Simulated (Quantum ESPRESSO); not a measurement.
PtSe₂: relaxation of cell and atoms (part 2 of 3)

Continued. System: PtSe₂ (P-3m1, 3 atoms in the cell). Method: Kohn-Sham DFT of a periodic cell, PBEsol, GBRV 1.5 PBEsol, no spin polarisation (Quantum ESPRESSO 7.5); cutoff 612.26 eV, 8×8×5 k-mesh, fermi-dirac of 0.05 eV. The structure derives from an entry of the Crystallography Open Database.

Geometry of the input (Å; fractional positions):
```
3.7240  0.0000  0.0000
-1.8620  3.2251  0.0000
0.0000  0.0000  5.0620
Pt 0.0000  0.0000  0.0000
Se 0.6667  0.3333  0.7500
Se 0.3333  0.6667  0.2500
```

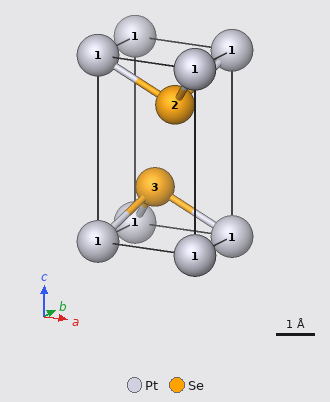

**Figure 1.** The input geometry (ball-and-stick view of the cell of the calculation, seen slightly off an axis; atoms are numbered from 1 in the order of the input). An atom can appear more than once, as a periodic image.

## What the program printed, continued
```
   -42.7883 -42.7851 -42.6963  -4.0201  -2.2614   4.3112   4.8535   5.3020
     6.2731   6.5834   7.7477   9.1232   9.4059  10.3385  12.1125  12.5611
    16.2202  17.0439  18.2901  18.7341  20.0404

          k = 0.1250 0.2165 0.2943 (  2098 PWs)   bands (ev):

   -42.7883 -42.7850 -42.6964  -3.6983  -2.7326   4.2824   4.8368   5.5829
     6.4058   6.5426   7.7881   9.1467   9.7881  10.2813  11.3650  12.5101
    16.2671  17.1187  18.2877  19.1482  19.8488

          k = 0.1250 0.3608 0.0000 (  2091 PWs)   bands (ev):

   -42.7922 -42.7866 -42.6957  -3.5798  -2.2477   4.7581   4.9428   5.3970
     5.5669   6.4372   7.5402   8.2698   8.6313  10.0923  11.8328  12.6709
    15.8404  17.7951  18.5926  18.8695  20.0857

          k = 0.1250 0.3608 0.1471 (  2089 PWs)   bands (ev):

   -42.7922 -42.7866 -42.6957  -3.4988  -2.3271   4.3024   4.7960   5.2757
     6.0028   6.6172   7.5774   8.5528   8.9393  10.3569  11.1700  12.4954
    15.6680  17.3480  18.6679  19.0574  20.6687

          k = 0.1250 0.3608 0.2943 (  2099 PWs)   bands (ev):

   -42.7922 -42.7866 -42.6957  -3.2438  -2.6239   4.1492   4.5988   5.2751
     6.3163   6.6614   7.6597   8.9389   9.0230   9.7381  11.4934  12.4071
    15.6975  17.0356  19.0755  19.6557  20.8145

          k = 0.1250 0.5052 0.0000 (  2078 PWs)   bands (ev):

   -42.7950 -42.7876 -42.6952  -2.9710  -2.5237   3.9356   5.0784   5.7326
     6.2030   6.6171   7.6099   7.6734   8.0605   9.2300  11.6045  12.5845
    15.6295  17.5305  17.9920  19.8845  20.7214

          k = 0.1250 0.5052 0.1471 (  2082 PWs)   bands (ev):

   -42.7950 -42.7876 -42.6952  -2.9980  -2.4505   3.7645   4.8717   5.4392
     6.5789   6.6417   7.6240   7.8828   7.9983   9.6925  11.4171  12.5198
    15.6772  16.9603  18.4476  20.2944  20.9573

          k = 0.1250 0.5052 0.2943 (  2086 PWs)   bands (ev):

   -42.7950 -42.7876 -42.6952  -2.9243  -2.4851   3.6346   4.7159   5.3522
     6.4505   6.8275   7.6213   7.7375   8.3645   9.4919  12.1399  12.6828
    15.6185  16.5822  19.1576  19.8152  21.0945

          k = 0.2500 0.4330 0.0000 (  2100 PWs)   bands (ev):

   -42.7936 -42.7890 -42.6952  -3.0541  -2.4250   4.3519   5.0939   5.1263
     5.9747   6.2565   7.6204   8.0426   8.3455  10.0863  11.2229  11.9106
    15.3826  18.2335  18.8612  20.1404  20.1539

          k = 0.2500 0.4330 0.1471 (  2078 PWs)   bands (ev):

   -42.7936 -42.7890 -42.6952  -2.9881  -2.4761   4.2964   4.7739   5.2626
     6.0647   6.3655   7.6206   7.8939   8.5662   9.5515  11.4431  12.4261
    16.0588  18.1017  18.6191  19.4681  20.0704

          k = 0.2500 0.4330 0.2943 (  2076 PWs)   bands (ev):

   -42.7936 -42.7890 -42.6952  -2.8199  -2.6207   4.1855   4.4732   5.4878
     6.0479   6.5202   7.6169   7.9193   8.4430   9.0367  12.1961  12.9620
    16.7947  17.5546  18.5049  19.7439  20.2763

          k = 0.2500 0.5774 0.0000 (  2082 PWs)   bands (ev):

   -42.7937 -42.7905 -42.6950  -2.6996  -2.6006   4.0372   4.9205   5.1791
     6.1743   6.3973   7.3709   8.1952   8.7345   9.5275  11.1684  11.3797
    15.1801  18.2148  19.5436  19.9782  21.4479

          k = 0.2500 0.5774 0.1471 (  2089 PWs)   bands (ev):

   -42.7937 -42.7905 -42.6950  -2.6951  -2.5828   4.0883   4.8028   5.1220
     6.2427   6.4679   7.3716   7.8265   8.5897   9.2876  11.5096  12.1139
    15.9052  18.2489  18.9749  19.8522  21.1389

          k = 0.2500 0.5774 0.2943 (  2076 PWs)   bands (ev):

   -42.7937 -42.7905 -42.6951  -2.6864  -2.5550   4.1096   4.6420   5.2147
     6.2147   6.5696   7.2726   7.4461   8.5174   8.7773  12.5529  13.0655
    16.8805  17.8846  18.7371  19.1381  20.5420

          k = 0.0000 0.1443-0.1471 (  2092 PWs)   bands (ev):

   -42.7855 -42.7841 -42.6968  -4.3413  -2.2048   4.2879   4.7236   4.8956
     6.8094   6.8833   8.2098   9.3198   9.6034  10.6268  12.1196  13.1400
    15.8953  16.6607  18.0869  18.2941  19.7886

          k = 0.0000 0.1443-0.2943 (  2097 PWs)   bands (ev):

   -42.7855 -42.7841 -42.6968  -4.0044  -2.7731   4.4238   4.7354   5.5572
     6.7516   6.8637   8.2633   8.6493   9.5934  10.6517  11.9921  13.1470
    16.3061  17.0884  18.0358  18.3060  19.3213

          k = 0.0000 0.2887-0.1471 (  2102 PWs)   bands (ev):

   -42.7898 -42.7852 -42.6961  -3.8505  -2.3394   4.5212   5.0035   5.2367
     6.0915   6.6844   7.7337   8.9459   8.9891   9.2013  12.7728  13.1017
    16.2187  17.4012  18.2854  19.1228  19.7000

          k = 0.0000 0.2887-0.2943 (  2107 PWs)   bands (ev):

   -42.7898 -42.7852 -42.6962  -3.5341  -2.7573   4.2960   4.9663   5.3139
     6.3541   6.7020   7.7666   9.1420   9.3926   9.4353  12.0878  12.5766
    15.8657  17.1734  18.7639  19.7612  20.0108

          k = 0.0000 0.4330-0.1471 (  2084 PWs)   bands (ev):

   -42.7941 -42.7862 -42.6955  -3.1812  -2.5582   4.2270   5.1780   5.4216
     6.0573   6.8861   7.5023   7.9709   8.4999   8.5044  12.9622  13.0500
    15.3232  16.8768  19.2861  19.2907  20.0968

          k = 0.0000 0.4330-0.2943 (  2095 PWs)   bands (ev):

   -42.7941 -42.7862 -42.6955  -2.9496  -2.7626   3.9378   4.9226   5.0734
     6.4060   6.9867   7.7796   7.8433   8.7997   9.3509  12.3013  12.6708
    15.3796  16.5479  18.6367  20.4030  20.8322

          k =-0.1250 0.3608-0.1471 (  2089 PWs)   bands (ev):

   -42.7922 -42.7866 -42.6957  -3.4456  -2.4226   4.6343   4.9147   5.2733
     6.0775   6.3244   7.6246   8.1900   8.7802   9.4590  12.2069  12.8950
    16.2567  17.5651  18.1119  19.5047  19.6867

          k =-0.1250 0.3608-0.2943 (  2099 PWs)   bands (ev):

   -42.7922 -42.7866 -42.6957  -3.1654  -2.7278   4.2988   4.6337   5.3811
     6.3043   6.5118   7.7050   8.4794   9.1174   9.4356  11.6621  12.8330
    16.3332  17.0138  19.1364  19.2782  20.0991

          k =-0.1250 0.5052-0.1471 (  2082 PWs)   bands (ev):

   -42.7950 -42.7876 -42.6952  -2.8346  -2.6503   3.9210   5.0289   5.8680
     5.8918   6.6480   7.5147   7.6439   8.3329   9.0481  12.0747  12.6958
    15.7535  17.1555  18.4971  20.0686  20.6083

          k =-0.1250 0.5052-0.2943 (  2086 PWs)   bands (ev):

   -42.7950 -42.7876 -42.6952  -2.7941  -2.6386   3.7283   4.8015   5.5265
     6.1149   6.7912   7.5549   7.6560   8.6589   9.1452  12.0154  13.1550
    15.8256  16.7466  18.6899  20.0753  20.5257

     the Fermi energy is    11.1101 ev

!    total energy              =    -297.25072866 Ry
     estimated scf accuracy    <          5.0E-10 Ry
     smearing contrib. (-TS)   =      -0.00044821 Ry
     internal energy E=F+TS    =    -297.25028045 Ry

     The total energy is F=E-TS. E is the sum of the following terms:
     one-electron contribution =     -90.37409960 Ry
     hartree contribution      =      60.49900217 Ry
     xc contribution           =    -115.51126802 Ry
     ewald contribution        =    -151.86391500 Ry

     convergence has been achieved in  10 iterations

     negative rho (up, down):  1.715E-01 0.000E+00

     Forces acting on atoms (cartesian axes, Ry/au):

     atom    1 type  1   force =     0.00000000   -0.00000000    0.00000000
     atom    2 type  2   force =     0.00000000    0.00000000   -0.01289873
     atom    3 type  2   force =     0.00000000    0.00000000    0.01289873

     Total force =     0.018242     Total SCF correction =     0.000022

     Computing stress (Cartesian axis) and pressure

     negative rho (up, down):  1.715E-01 0.000E+00
          total   stress  (Ry/bohr**3)                   (kbar)     P=       18.15
   0.00015436  -0.00000000  -0.00000000           22.71       -0.00       -0.00
  -0.00000000   0.00015436  -0.00000000           -0.00       22.71       -0.00
  -0.00000000  -0.00000000   0.00006150           -0.00       -0.00        9.05

     BFGS Geometry Optimization
     Energy error            =      8.5E-04 Ry
     Gradient error          =      1.3E-02 Ry/Bohr
     Cell gradient error     =      2.3E+01 kbar

     number of scf cycles    =   1
     number of bfgs steps    =   0

     enthalpy           new  =    -297.2507286584 Ry

     new trust radius        =       0.0156328394 bohr
     new conv_thr            =       0.0000000006 Ry

     new unit-cell volume =    414.07723 a.u.^3 (    61.35991 Ang^3 )
     density =      9.55369 g/cm^3

CELL_PARAMETERS (angstrom)
   3.738370874   0.000000000  -0.000000000
  -1.869185437   3.237524146   0.000000000
  -0.000000000  -0.000000000   5.069782738

ATOMIC_POSITIONS (crystal)
Pt               0.0000000000       -0.0000000000       -0.0000000000
Se               0.6666666667        0.3333333333        0.7486515780
Se               0.3333333333        0.6666666667        0.2513484220

     NEW-OLD atomic charge density approx. for the potential
     New effective cutoffs (rho, wfc):  358.26   44.84

     negative rho (up, down):  1.717E-01 0.000E+00

     Self-consistent Calculation

[... 88 further cycles ...]
     iteration #  3     ecut=    45.00 Ry     beta= 0.50
     Davidson diagonalization with overlap
     ethr =  7.59E-03,  avg # of iterations =  1.8

     negative rho (up, down):  1.725E-01 0.000E+00

     total energy              =    -297.24374661 Ry
     estimated scf accuracy    <       0.03711785 Ry

     iteration #  4     ecut=    45.00 Ry     beta= 0.50
     Davidson diagonalization with overlap
     ethr =  1.33E-04,  avg # of iterations =  2.0

     negative rho (up, down):  1.720E-01 0.000E+00

     total energy              =    -297.25220008 Ry
     estimated scf accuracy    <       0.00271513 Ry

     iteration #  5     ecut=    45.00 Ry     beta= 0.50
     Davidson diagonalization with overlap
     ethr =  9.70E-06,  avg # of iterations =  3.0

     negative rho (up, down):  1.721E-01 0.000E+00

     total energy              =    -297.25239070 Ry
     estimated scf accuracy    <       0.00009274 Ry

     iteration #  6     ecut=    45.00 Ry     beta= 0.50
     Davidson diagonalization with overlap
     ethr =  3.31E-07,  avg # of iterations =  3.0

     negative rho (up, down):  1.722E-01 0.000E+00

     total energy              =    -297.25241264 Ry
     estimated scf accuracy    <       0.00002108 Ry

     iteration #  7     ecut=    45.00 Ry     beta= 0.50
     Davidson diagonalization with overlap
     ethr =  7.53E-08,  avg # of iterations =  2.0

     negative rho (up, down):  1.722E-01 0.000E+00

     total energy              =    -297.25241778 Ry
     estimated scf accuracy    <       0.00000063 Ry

     iteration #  8     ecut=    45.00 Ry     beta= 0.50
     Davidson diagonalization with overlap
     ethr =  2.24E-09,  avg # of iterations =  5.3

     negative rho (up, down):  1.722E-01 0.000E+00

     total energy              =    -297.25241844 Ry
     estimated scf accuracy    <       0.00000001 Ry

     iteration #  9     ecut=    45.00 Ry     beta= 0.50
     Davidson diagonalization with overlap
     ethr =  4.63E-11,  avg # of iterations =  5.4

     negative rho (up, down):  1.722E-01 0.000E+00

     total energy              =    -297.25241845 Ry
     estimated scf accuracy    <       0.00000002 Ry

     iteration # 10     ecut=    45.00 Ry     beta= 0.50
     Davidson diagonalization with overlap
     ethr =  4.63E-11,  avg # of iterations =  2.0

     negative rho (up, down):  1.722E-01 0.000E+00

     total energy              =    -297.25241845 Ry
     estimated scf accuracy    <          2.3E-10 Ry

     iteration # 11     ecut=    45.00 Ry     beta= 0.50
     Davidson diagonalization with overlap
     ethr =  8.21E-13,  avg # of iterations =  4.7

     negative rho (up, down):  1.722E-01 0.000E+00

     total energy              =    -297.25241845 Ry
     estimated scf accuracy    <          2.8E-11 Ry

     iteration # 12     ecut=    45.00 Ry     beta= 0.50
     Davidson diagonalization with overlap
     ethr =  1.00E-13,  avg # of iterations =  3.4

     negative rho (up, down):  1.722E-01 0.000E+00

     End of self-consistent calculation

          k = 0.0000 0.0000 0.0000 (  2005 PWs)   bands (ev):

   -42.2308 -42.2308 -42.1431  -4.2863  -1.1525   4.2554   5.1310   5.1310
     7.6170   7.6170   8.9901  10.4643  10.4643  12.2546  12.6338  12.6338
    14.7218  15.5676  18.7090  18.7090  23.1560

          k =-0.0000-0.0000 0.1539 (  2029 PWs)   bands (ev):

   -42.2308 -42.2308 -42.1432  -4.0963  -1.6157   4.8797   5.1621   5.1621
     7.5965   7.5965   8.9546  10.1977  10.1977  11.2425  13.0547  13.0547
    15.1455  16.5244  18.5504  18.5504  22.0798

          k =-0.0000-0.0000 0.3078 (  2030 PWs)   bands (ev):

   -42.2308 -42.2308 -42.1432  -3.5885  -2.4869   5.2141   5.2141   6.0951
     7.5685   7.5685   8.6775   9.8506   9.8506   9.9659  13.7268  13.7268
    16.1224  17.7578  18.1404  18.1404  20.6908

          k = 0.0000 0.1431-0.0000 (  2053 PWs)   bands (ev):

   -42.2324 -42.2312 -42.1429  -4.1141  -1.2510   4.4665   5.2414   5.2921
     7.3598   7.5015   8.6150   9.8870  10.2095  11.2922  12.8294  13.0358
    15.7308  16.4982  18.2229  19.2166  21.2418

          k = 0.0000 0.1431 0.1539 (  2049 PWs)   bands (ev):

   -42.2324 -42.2312 -42.1429  -3.9331  -1.6407   4.6911   5.2204   5.6174
     7.2129   7.5149   8.5565   9.5781  10.4988  11.7458  12.3225  12.7030
    16.0120  16.4829  18.5184  19.7366  20.0410

          k = 0.0000 0.1431 0.3078 (  2036 PWs)   bands (ev):

   -42.2324 -42.2312 -42.1430  -3.4396  -2.4372   4.9815   5.2755   6.2050
     7.2107   7.4500   8.5374   9.2342  10.1578  11.0713  12.8799  12.9004
    16.1368  17.1842  19.1471  19.3364  19.3922

          k = 0.0000 0.2863-0.0000 (  2035 PWs)   bands (ev):

   -42.2363 -42.2322 -42.1423  -3.6357  -1.5022   5.0188   5.5187   5.6769
     6.3777   7.3186   8.0459   9.3509   9.5477  10.1209  13.0002  13.3225
    16.3198  17.6344  19.0765  19.7086  19.7779

          k = 0.0000 0.2863 0.1539 (  2044 PWs)   bands (ev):

   -42.2363 -42.2322 -42.1424  -3.4987  -1.6932   4.5994   5.4195   5.8644
     6.4217   7.4175   8.1218   9.7437   9.9975  11.3026  11.7972  12.4068
    15.6601  17.0137  19.1203  20.6989  20.9077

          k = 0.0000 0.2863 0.3078 (  2040 PWs)   bands (ev):

   -42.2363 -42.2322 -42.1424  -3.0786  -2.2703   4.6496   5.4332   5.5417
     7.0008   7.3503   8.1840  10.2151  10.2161  10.6250  11.8910  12.1337
    15.3815  17.2842  19.4005  20.8740  20.9693

          k = 0.0000 0.4294-0.0000 (  2023 PWs)   bands (ev):

   -42.2401 -42.2331 -42.1418  -2.9788  -1.8439   4.7497   5.7808   5.8680
     6.6981   7.3905   7.8055   8.7319   8.7504   9.1367  12.3425  13.8093
    16.3251  17.8225  18.6977  18.9907  20.7685

          k = 0.0000 0.4294 0.1539 (  2032 PWs)   bands (ev):

   -42.2401 -42.2331 -42.1418  -2.9476  -1.8031   4.2939   5.3157   5.6084
     7.1184   7.6191   7.9815   8.9928   9.0851  10.1800  11.6987  12.9304
    15.7797  16.5946  19.9727  20.4234  21.5131

          k = 0.0000 0.4294 0.3078 (  2027 PWs)   bands (ev):

   -42.2401 -42.2331 -42.1418  -2.7236  -2.0198   4.1305   5.0627   5.5199
     7.2647   7.6450   8.1493   8.7251   9.4458  10.8114  12.1230  12.1401
    15.5780  16.5099  20.2286  21.3000  21.9127

          k =-0.0000-0.5726 0.0000 (  2018 PWs)   bands (ev):

   -42.2417 -42.2335 -42.1415  -2.4462  -2.2107   4.2422   5.8641   6.2521
     7.5439   7.6588   7.7501   8.1108   8.1726   8.5392  12.0018  14.0066
    16.4555  17.4904  18.4464  18.6720  22.6815

          k =-0.0000-0.5726 0.1539 (  2032 PWs)   bands (ev):

   -42.2417 -42.2335 -42.1415  -2.4808  -2.1156   4.1088   5.7271   5.7969
     7.2204   7.9082   8.0205   8.1761   8.2661   9.0964  12.6534  13.3169
    15.7450  16.7381  19.6670  20.4377  21.6757
```

Time and hardware: the PBEsol cell relaxation behind this (3 atoms in its input) took 7.6 min of wall time on 2 MPI ranks of Intel Xeon at 2.5 GHz (Skylake/Cascade Lake). Command: `OMP_NUM_THREADS=1 mpirun -n 2 pw.x -nk 2 -in pw.in > pw.out`. The host was shared with other jobs, which can slow a run.
